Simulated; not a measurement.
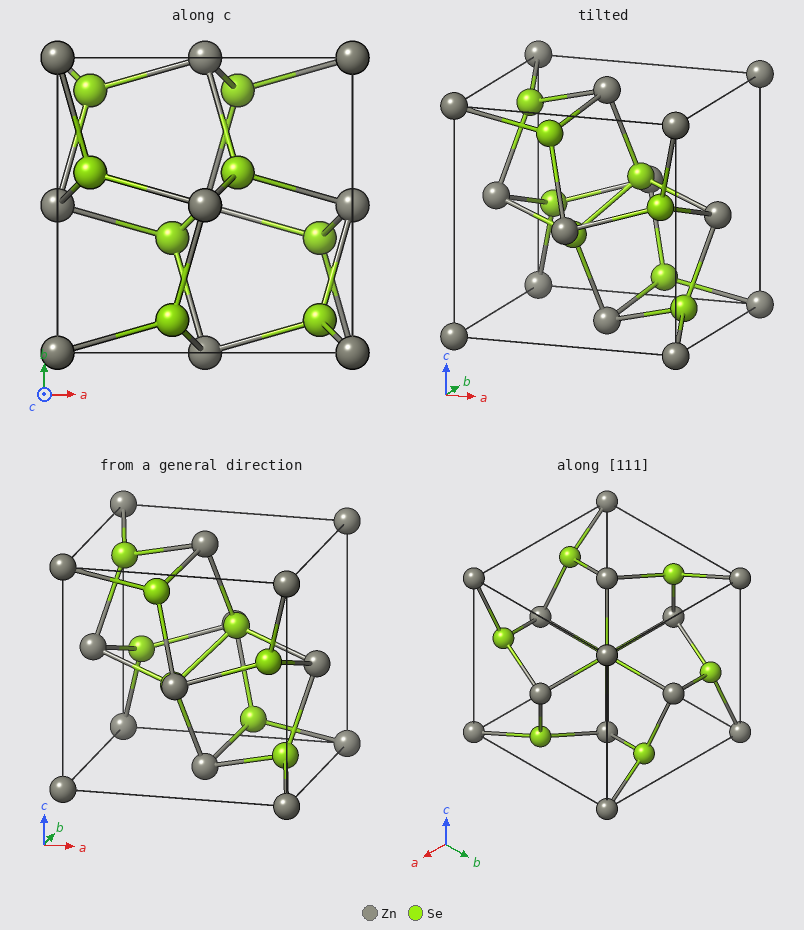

Shown here is a ball-and-stick view of the crystal, taken along the c axis, slightly off an axis, from a general direction and along [111]. The frame is the conventional unit cell; atoms at its boundary are shown with their periodic copies.

Size of the cell: a = 6.069 Å, b = 6.069 Å, c = 6.069 Å, α = 90.00°, β = 90.00°, γ = 90.00°.

Sticks mark Se–Se up to 2.78 Å, Se–Zn up to 3.15 Å (cut-off distances).

### Find the formula by counting the atoms in the cell.

ZnSe2. The cell holds 4 Zn, 8 Se, counting shared atoms by their share.

### What does the coordination shell of Se look like?

Each Se has three Zn and one Se in a distorted tetrahedral arrangement (about 2.5 Å to Zn, 2.3 Å to Se).

### How far does the bonding extend?

The bonds build a three-dimensional framework.

Provenance: a structure listed in the Materials Project. Earlier steps of the study, as a rule a relaxation of our own, may have changed the cell and positions, so they can lie some per cent off the listed ones. The program was used for an electronic-structure calculation on it.

At this level of theory the run's own cell isn't at rest (compressed, at 10 GPa), so its distances can differ from those at equilibrium, the more so the softer the solid.

Cost: the run behind this (12 atoms in its input, 2 SCF iterations) took 55 s (wall time) on 2 threads of Intel Xeon Platinum 8488C (Sapphire Rapids), with a peak memory of 1.1 GiB. Launch command: `dft run input.yaml --threads 2 --pin off --max-ram 5120MiB --backend cpu --events-out ev --progress --plain --runs-dir out`. The host was shared, and the program was a development build.
